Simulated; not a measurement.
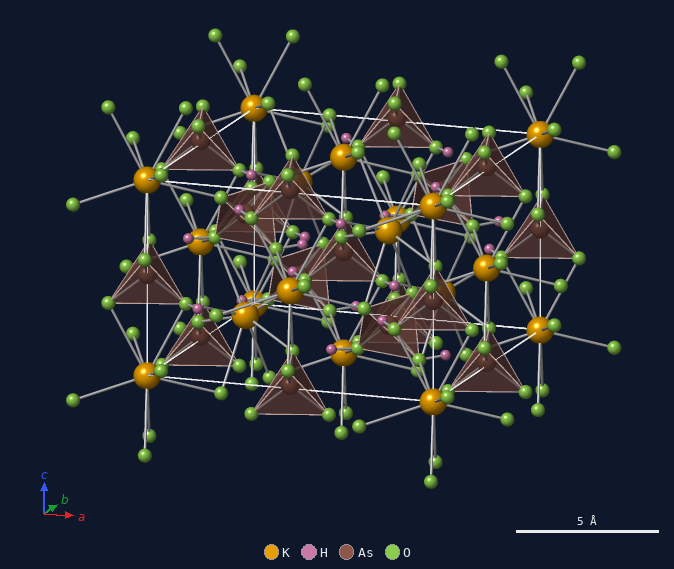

The crystal in a polyhedral representation, seen slightly off an axis. The lines enclose the conventional unit cell; boundary atoms appear with their images. A few atoms beyond the faces are included.

KAsH₂O₄, space group Fdd2 (No. 43), a = 10.761 Å, b = 10.892 Å, c = 7.124 Å, α = 90.00°, β = 90.00°, γ = 90.00°. Origin of the cell: a structure listed in the Materials Project. Earlier steps of the study may have refined or changed the cell and positions. An electronic-structure calculation with the program was run on it.

This one geometry was computed with an electronic-structure code (DFT, plane waves, PAW) at five levels of theory: PBE, r2SCAN, PBE with spin-orbit coupling, HSE06 and PBE0. It was relaxed beforehand with r2SCAN.

### Which level gives the highest pressure at this volume, and what does that say about its equilibrium volume?

Highest: PBE (4.3 GPa) and PBE with spin-orbit coupling (4.3 GPa), which points to the largest equilibrium volume. Lowest, with the smallest volume: r2SCAN (0.0 GPa), HSE06 (-0.2 GPa) and PBE0 (-0.2 GPa). Levels within 0.5 GPa of each other can't be told apart.

### How does the band gap change with the level of theory?

PBE: a gap of 4.27 eV, direct; PBE with spin-orbit coupling: a gap of 4.27 eV, direct; r2SCAN: a gap of 4.85 eV, direct; HSE06: a gap of 6.08 eV, direct; PBE0: a gap of 6.85 eV, direct.

### Collect the results in a table.

| level | cutoff (eV) | k-mesh of the run's cell | gap (eV) | pressure (GPa) |
| --- | --- | --- | --- | --- |
| PBE | 420 | 6×6×6 | 4.27 | 4.3 |
| r2SCAN | 500 | 6×6×6 | 4.85 | 0.0 |
| PBE with spin-orbit coupling | 420 | 6×6×6 | 4.27 | 4.3 |
| HSE06 | 420 | 4×4×4 | 6.08 | -0.2 |
| PBE0 | 420 | 4×4×4 | 6.85 | -0.2 |

Gaps are taken on the k-mesh or band path of each run.

Timing: 5 timed runs behind this (inputs of 16 atoms) took 23 s to 3.1 min of wall time each (median 40 s), on one NVIDIA H100 GPU, with 2 threads of AMD EPYC 7R13 (Zen 3). For example: PBE band structure, 23 s; r2SCAN single point, 25 s; PBE0 single point, 2.8 min; HSE06 single point, 3.1 min. Each time covers all that its run computed. The hosts were shared, so the times are rough. The program was a development build.
